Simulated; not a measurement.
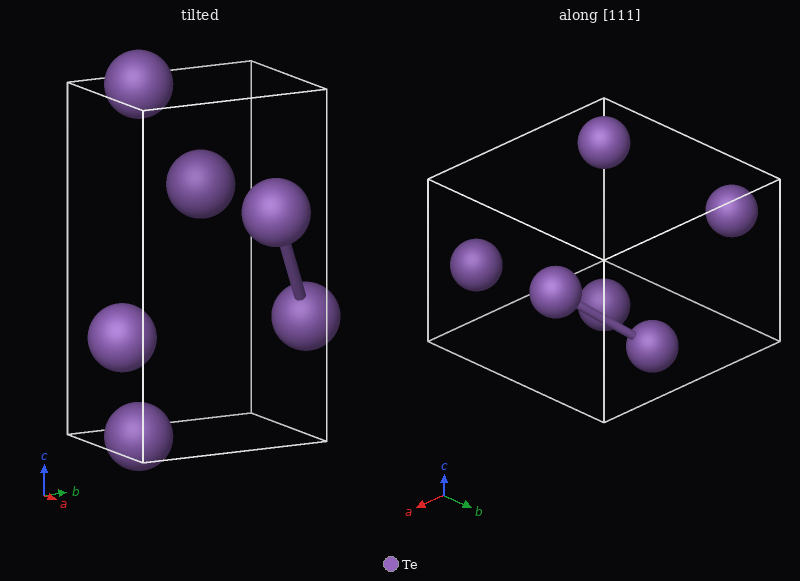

Shown here is a ball-and-stick view of the crystal, taken slightly off an axis and along [111]. The lines enclose the conventional unit cell; boundary atoms appear with their images. Cell: a = 4.458 Å, b = 4.458 Å, c = 5.925 Å, α = 90.00°, β = 90.00°, γ = 120.00°.

The element is tellurium. The lattice is primitive hexagonal and the space group P3_121 (No. 152). The cell holds three atoms. Each Te atom is coordinated by two Te in a bent arrangement at about 2.9 Å. The bonds build Te chains along [001].

Origin of the cell: a structure as deposited in the Crystallography Open Database. The atoms were relaxed in a fixed cell with DFT, PBE, plane-wave PAW, scalar-relativistic.

Timing: the run behind this (3 atoms in its input) took 79 s of wall time on one thread of Arm Neoverse N1, with a peak memory of 0.41 GiB. The host was shared, and the program was a development build.
